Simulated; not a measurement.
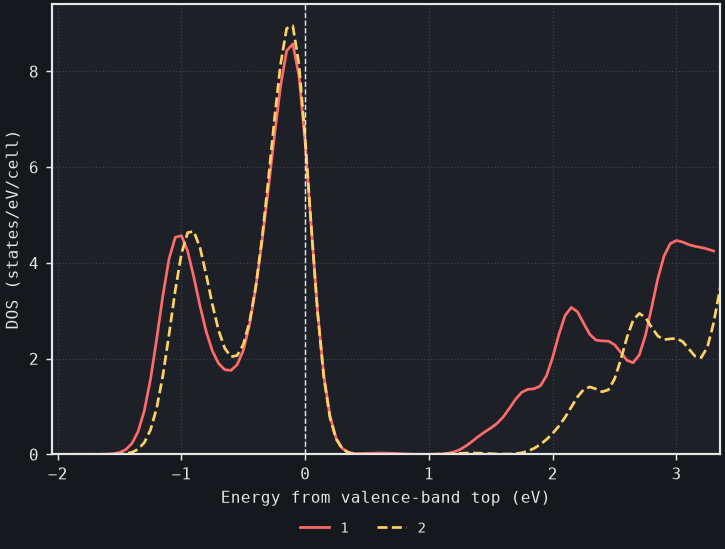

Total densities of states of K3Sb, space group Fm-3m (No. 225), 4 atoms in the cell, by two methods on the same cell. The curves are built from the levels of the k mesh with Gaussians 0.3 eV wide, which also blur the band edges. Each is counted from its own valence-band top.

> Which curve is which? The methods: r2SCAN, LDA.

1 is LDA; 2 is r2SCAN. LDA gives a gap of 0.61 eV and r2SCAN gives a gap of 1.34 eV.

Settings. LDA: DFT, LDA, plane waves, PAW, no spin polarisation, 6×6×6 k mesh, 420 eV cutoff. r2SCAN: DFT, r2SCAN, plane waves, PAW, no spin polarisation, 6×6×6 k mesh, 500 eV cutoff.

Spin-orbit coupling is left out, which matters for Sb.

Timing: of two timed runs behind this (inputs of 4 atoms), the shorter took 2.6 s of wall time and the longer 8.4 s, on 2 threads of Intel Xeon Platinum 8375C (Ice Lake). The hosts were shared with other jobs. The program was a development build.
